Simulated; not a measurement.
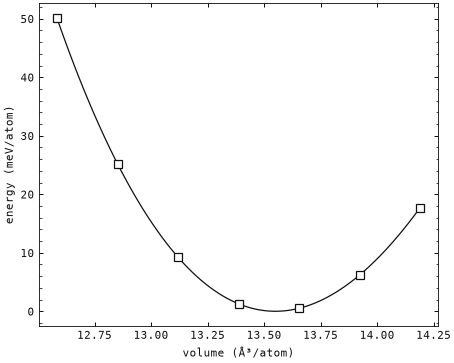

Calculation: plane-wave DFT, no spin polarisation; energies at scaled volumes of the given cell, shape and fractions fixed, counted from the fit's minimum, third-order Birch-Murnaghan fit. Level: PBE.

```csv
setting,value
k mesh,9×9×9
occupations,Fermi–Dirac
smearing width,0.05 eV
potentials,built-in PAW
wave cutoff,420 eV
density cutoff,1680 eV
```

Cell as given: a = 2.992 Å, b = 2.992 Å, c = 2.992 Å, α = 90.00°, β = 90.00°, γ = 90.00°; 2 atoms.

Figure. Energy against volume for AlRu, space group Pm-3m (No. 221).

A third-order Birch–Murnaghan fit gives V0 = 13.55 Å³/atom, B0 = 204 GPa and B′ = 4.4. The energy is 50.12 meV/atom at volume 12.58 Å³/atom and 17.69 meV/atom at 14.19 Å³/atom; the lowest computed point is at volume 13.65 Å³/atom (0.50 meV/atom).

Time and hardware: the PBE equation of state behind this (2 atoms in its input) took 4.7 s of wall time on 2 threads of Arm Neoverse V1. The host was shared, so the time is rough. The program was a development build.
